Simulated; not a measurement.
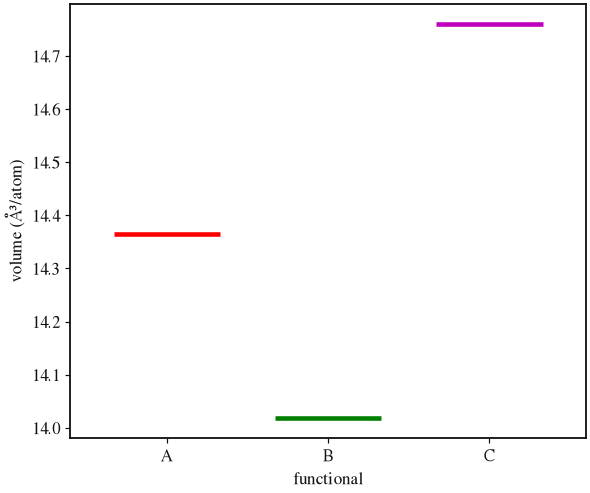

The plot gives the computed volume by functional for NbRu₃, space group Pm-3m (No. 221). The labels are replaced by letters. In alphabetical order the cases are: LDA; PBE; PBE+D3(BJ).

Cell as given: a = 3.880 Å, b = 3.880 Å, c = 3.880 Å, α = 90.00°, β = 90.00°, γ = 90.00°; 4 atoms.

Computed with an electronic-structure code: volume and cell lengths of one structure relaxed by several density functionals; plane waves with PAW datasets, Γ-centred k mesh. All runs: no spin polarisation.

```tsv
setting	value
occupations	Gaussian
smearing width	0.1 eV
```

The space group named is that of the starting cell.

Q: Which letter stands for which functional?

A: A: PBE+D3(BJ) (14.4 Å³/atom); B: LDA (14.0 Å³/atom); C: PBE (14.8 Å³/atom).

Cost: 3 of the runs behind this (inputs of 4 atoms) needed 44 to 47 s of wall time each, on one thread of Intel Xeon Platinum 8259CL (Skylake/Cascade Lake). The hosts were shared, so the times are rough. The program was a development build.
